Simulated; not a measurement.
## Energy of MoS$_{2}$ along an even scaling of the cell

System: MoS$_{2}$ (R3m, 3 atoms in the cell).
Method: Kohn-Sham DFT of a periodic cell, LDA, built-in PAW, no spin polarisation.

The 5 runs differ only in the geometry, by an even scaling of the cell at fixed fractional positions. The structure derives from an entry of the Crystallography Open Database.

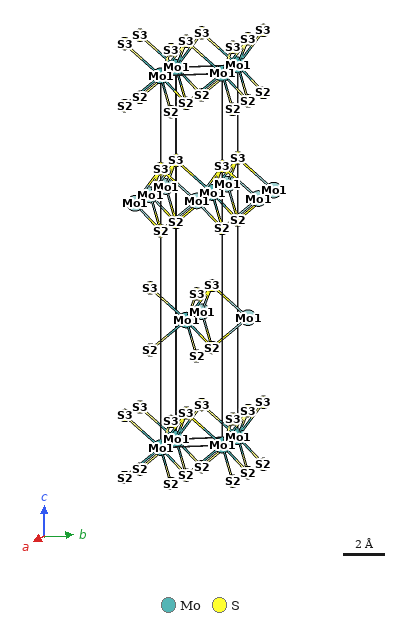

Figure 1. The structure of run 3 (ball-and-stick view of the cell 3 times as large as that of the calculation, set on its symmetry axes, seen slightly off an axis; neighbours outside the cell are drawn fainter; atoms are numbered from 1 in the order of the input).

### Input of run 3
```yaml
crystal:
  lattice:
    - [1.5693956536, 0.9060910031, 6.1087235885]
    - [-1.5693956536, 0.9060910031, 6.1087235885]
    - [0.0, -1.8121820061, 6.1087235885]
  atoms:
    - { symbol: Mo, position: [0.0, 0.0, 0.0] }
    - { symbol: S, position: [0.417, 0.417, 0.417] }
    - { symbol: S, position: [0.25, 0.25, 0.25] }
hamiltonian:
  xc: lda
  pseudopotentials: { kind: paw }
kpoints:
  mp_grid: { grid: [10, 10, 10] }
scf:
  occupations: { method: fermi_dirac, width: 0.05 }
output:
  forces: true
  stress: true
  eigenvalues: true
```

Command:
```bash
dft run input.yaml --threads 2 --pin off --max-ram 5632MiB --backend cpu --events-out ev --progress --plain --runs-dir out
```

Lattice vectors (Å) and fractional positions of run 3:
```
   1.569396    0.906091    6.108724
  -1.569396    0.906091    6.108724
   0.000000   -1.812182    6.108724
Mo  0.000000  0.000000  0.000000
S   0.417000  0.417000  0.417000
S   0.250000  0.250000  0.250000
```

Run 4 differs from it as follows:
```diff
-    - [1.5693956536, 0.9060910031, 6.1087235885]
-    - [-1.5693956536, 0.9060910031, 6.1087235885]
-    - [0.0, -1.8121820061, 6.1087235885]
+    - [1.58, 0.9122134253, 6.15]
+    - [-1.58, 0.9122134253, 6.15]
+    - [0.0, -1.8244268506, 6.15]
```

### Results, with one run withheld

```csv
run,volume per atom (Å³),"free energy per atom, from the lowest run given (meV)",pressure (GPa),gap on the mesh (eV)
1,16.664,19.62,8.36,0.81
2,17.019,5.62,4.36,0.84
3,17.373,0.00,0.78,0.86
4,17.728,?,?,?
5,18.792,45.18,−10.19,0.92
```

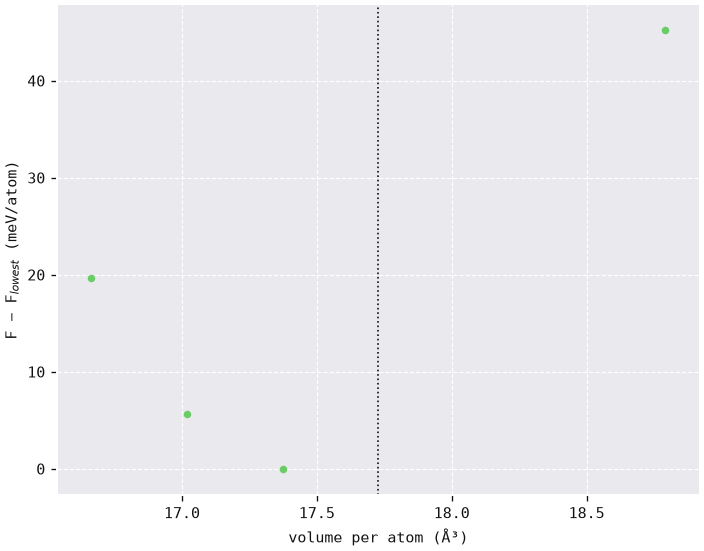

Figure 2. Free energy per atom of the runs given; the dotted line marks run 4.

Fit the runs given and predict run 4.

A quadratic polynomial in V^(−2/3) (the Birch–Murnaghan form), fitted to the 4 runs given, misses them by at most 0.03 meV per atom. With x = V^(−2/3) − 0.14874 Å⁻², it reads F = −0.2175 + 285.29 x + 8.9981e+05 x² (meV per atom). At run 4 it gives 1.78 meV per atom, and the run itself gives 1.88. The slope of the fit gives a pressure −dF/dV of −2.39 GPa there, and the run prints −2.43 GPa. The fit has its minimum at 17.460 Å³ per atom, where V d²F/dV² gives 162 GPa. Cell shape and fractional positions are held, so this is the stiffness under even scaling; the relaxed bulk modulus wasn't computed and can be far lower in a crystal of layers, chains or molecules like this one. The gap on the mesh goes, without turning, from 0.81 eV in run 1 to 0.92 eV in run 5; run 4 has 0.88 eV. These are gaps of this functional on this mesh, which can miss the band edges; they aren't the measured gap.

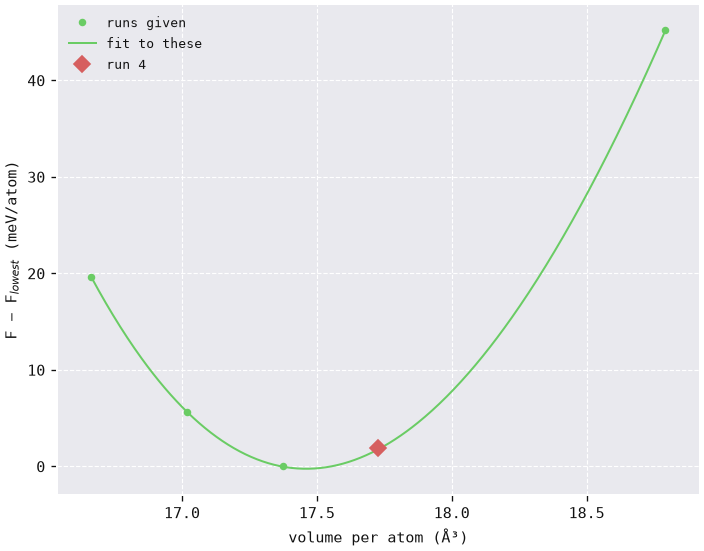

Figure 3. The fit and the withheld run.

### Output, shortened to warnings, some set-up lines, iterations and results (run 4)
```
Basis set: ecut = 420 eV, 1011 PW (Γ), FFT grids on a1−a3, a2−a3, a3
Symmetry: 6 space group operations
k-points: 116 of 1000 (time reversal used)
Initial density: superposition of atomic densities (neutral atoms: chi_scale 0, normalization atom), corrected by the library's trained network
[...]
SCF iter   1: F=—  HF=-6584.870350 eV  |F-HF|=—  |Δ(HF+E_count)|=         —  Δρ=7.67e-3  dr2=1.64e-2  ethr=1.77e-3  ⟨swp⟩=5.9  Hψ=10806  notcnv=0
SCF iter   2: F=—  HF=-6584.874866 eV  |F-HF|=—  |Δ(HF+E_count)|=   4.52e-3  Δρ=5.77e-3  dr2=3.43e-2  ethr=6.31e-5  ⟨swp⟩=2.8  Hψ=4575  notcnv=0
SCF iter   3: F=—  HF=-6584.872154 eV  |F-HF|=—  |Δ(HF+E_count)|=   2.71e-3  Δρ=3.90e-3  dr2=1.46e-2  ethr=6.31e-5  ⟨swp⟩=2.0  Hψ=3238  notcnv=0
SCF iter   4: F=—  HF=-6584.870731 eV  |F-HF|=—  |Δ(HF+E_count)|=   1.42e-3  Δρ=1.74e-3  dr2=2.30e-3  ethr=5.60e-5  ⟨swp⟩=1.0  Hψ=1972  notcnv=0
SCF iter   5: F=—  HF=-6584.870481 eV  |F-HF|=—  |Δ(HF+E_count)|=   2.50e-4  Δρ=4.15e-4  dr2=1.16e-4  ethr=8.85e-6  ⟨swp⟩=1.3  Hψ=2009  notcnv=0
SCF iter   6: F=—  HF=-6584.870474 eV  |F-HF|=—  |Δ(HF+E_count)|=   6.60e-6  Δρ=1.12e-4  dr2=3.13e-6  ethr=4.47e-7  ⟨swp⟩=2.3  Hψ=2614  notcnv=0
SCF iter   7: F=—  HF=-6584.870475 eV  |F-HF|=—  |Δ(HF+E_count)|=   8.63e-7  Δρ=3.71e-5  dr2=1.51e-6  ethr=1.20e-8  ⟨swp⟩=2.0  Hψ=3016  notcnv=0
SCF iter   8: F=—  HF=-6584.870475 eV  |F-HF|=—  |Δ(HF+E_count)|=   1.82e-7  Δρ=1.15e-5  dr2=1.32e-7  ethr=5.81e-9  ⟨swp⟩=1.7  Hψ=2529  notcnv=0
SCF iter   9: F=-6584.870475 eV  HF=-6584.870475 eV  |F-HF|=5.39e-10  |Δ(HF+E_count)|=   1.93e-8  Δρ=1.21e-6  dr2=8.12e-10  ethr=3.85e-10  ⟨swp⟩=4.5  Hψ=6531  notcnv=0
SCF 1 converged in 9 iterations: F = -6584.870475 eV  dr2 = 8.12e-10
SCF converged after 9 iterations
Free energy (F): -6584.870475 eV
Harris-Foulkes:  -6584.870475 eV  (|F-HF|=5.39e-10)
Internal energy: -6584.870473 eV  (E = F + TS)
E sigma→0 (E₀):  -6584.870474 eV
Entropy (-TS):   -0.000002 eV (-0.001 meV/atom)
Fermi energy:    11.253312 eV
--- Per-component energies (eV) ---
  E_band       = -159.491636
  E_kinetic    = 658.276167
  E_local      = -1997.370691  (includes V_loc(G=0)·N_el)
  E_nonlocal   = 206.313721
  E_hartree    = 768.661798
  E_xc         = -376.325343
  E_vxc        = -405.934129  (∫ρ·V_xc dr)
  E_paw        = -4226.802758  (= ΣΔE_a)
  E_vpaw       = -158.099204  (= ΣTr[D̂ρ^β])
  E_aug_tail   = 0.000021  (compensation charges beyond the density's cutoff)
  E_ewald      = -1618.402598
  E_core_change = 0.779211  (= ΣΔE_core)
  E_smearing   = -0.000002  (= −TS)
  E_closure    = -0.000000  (closes the sum)
  Σ components = -6584.870475   (vs F -6584.870475, Δ=0.00e0)
--- Forces (eV/Å), atoms counted from 1 ---
  atom   1  Mo     0.00000000     0.00000000     0.08321346
  atom   2  S      0.00000000     0.00000000    -0.00231989
  atom   3  S     -0.00000000    -0.00000000    -0.08088649
  max |Σ_I F_I| component: 7.08e-6 eV/Å
--- Stress (GPa, compression-positive) ---
       -3.261141       0.000000       0.000000
        0.000000      -3.261141       0.000000
        0.000000       0.000000      -0.757187
  P = ⅓ Tr σ = -2.4265 GPa (-24.265 kbar)
```
